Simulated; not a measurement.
Consider Cs2ZnFeC6N6.

Input file:

```
crystal:
  lattice:
    - [0.0, 5.226134, 5.226134]
    - [5.226134, 0.0, 5.226134]
    - [5.226134, 5.226134, 0.0]
  atoms:
    - { symbol: Cs, position: [0.25, 0.25, 0.25] }
    - { symbol: Cs, position: [0.75, 0.75, 0.75] }
    - { symbol: Zn, position: [0.5, 0.5, 0.5] }
    - { symbol: Fe, position: [0.0, 0.0, 0.0], spin: 3.0 }
    - { symbol: C, position: [0.819782, 0.180218, 0.819782] }
    - { symbol: C, position: [0.180218, 0.819782, 0.819782] }
    - { symbol: C, position: [0.180218, 0.819782, 0.180218] }
    - { symbol: C, position: [0.180218, 0.180218, 0.819782] }
    - { symbol: C, position: [0.819782, 0.180218, 0.180218] }
    - { symbol: C, position: [0.819782, 0.819782, 0.180218] }
    - { symbol: "N", position: [0.706832, 0.293168, 0.293168] }
    - { symbol: "N", position: [0.706832, 0.706832, 0.293168] }
    - { symbol: "N", position: [0.293168, 0.293168, 0.706832] }
    - { symbol: "N", position: [0.706832, 0.293168, 0.706832] }
    - { symbol: "N", position: [0.293168, 0.706832, 0.293168] }
    - { symbol: "N", position: [0.293168, 0.706832, 0.706832] }
magnetization:
  spin_polarized: true
kpoints:
  mp_grid: { grid: [5, 5, 5] }
scf:
  occupations: { method: fermi_dirac, width: 0.05 }
hamiltonian:
  xc: pbe
  pseudopotentials: { kind: paw }
output:
  forces: true
  stress: true
  populations: true
  efg:
    quadrupole_moments_barn: { Cs: -0.00343, Zn: 0.122, Fe: 0.16, "N": 0.02044 }
    contact_densities: true
  write_density: true
  write_potential: true
  elf: true
  volumetric_format: npy
```

Launched as:

```sh
dft run input.yaml --threads 1 --pin off --max-ram 2560MiB --backend cpu --events-out ev --progress --plain --runs-dir out
```

Below, planes, directions and counts refer to the conventional cell (a = 10.45 Å, b = 10.45 Å, c = 10.45 Å, α = 90.00°, β = 90.00°, γ = 90.00°).

Space group Fm-3m; a structure from a database of computed crystals, not necessarily the ambient phase; not relaxed (largest force 0.4 eV/Å); the program warned that a starting moment wasn't kept; spin-polarised, but the moments vanished.

The calculation used an electronic-structure code, DFT, PBE, plane-wave PAW, default files, scalar-relativistic.

What will maps of the valence pseudo-density and electron localisation function show?

Answer. C–N (1.18 Å): ρ at the midpoint is about 3.4 e/Å³; the ELF peaks at about 0.85 between the atoms.
Fe–C (1.88 Å): the density is about 0.85 e/Å³ at the midpoint; the ELF peaks at about 0.90 in the valence shell of C, 0.6 Å from its nucleus, and is about 0.30 at the midpoint.
Zn–N (2.16 Å): ρ is about 0.41 e/Å³ halfway; the ELF peaks at about 0.90 in the valence shell of N, 0.7 Å from its nucleus, and is about 0.20 at the midpoint; no shared electron pair shows on this line.
Cs–N (3.72 Å): the density is about 0.04 e/Å³ at the midpoint; the ELF is about 0 at the midpoint (a closed-shell, largely ionic contact).

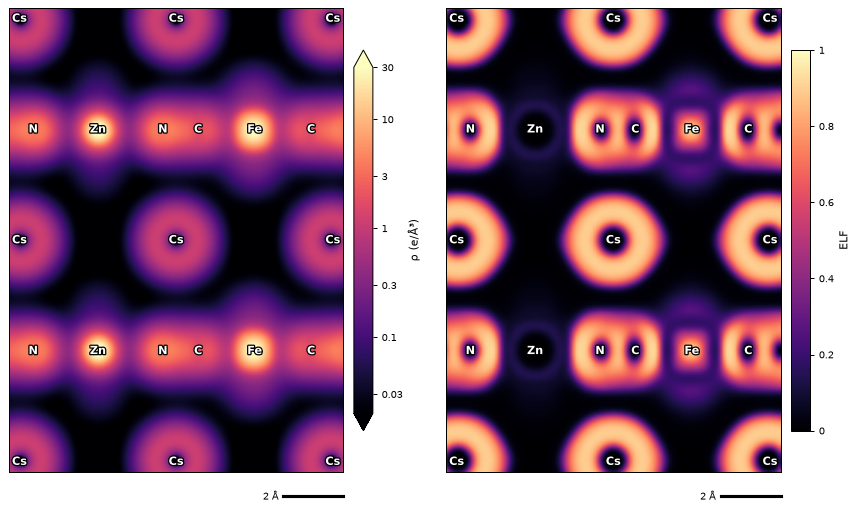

Computed valence pseudo-density and electron localisation function on the (101) plane of the conventional cell, in this order. 

Timing: the run behind this (16 atoms in its input) needed 48 s (wall time) on one thread of Intel Xeon Platinum 8488C (Sapphire Rapids). The host was shared, and the program was a development build.
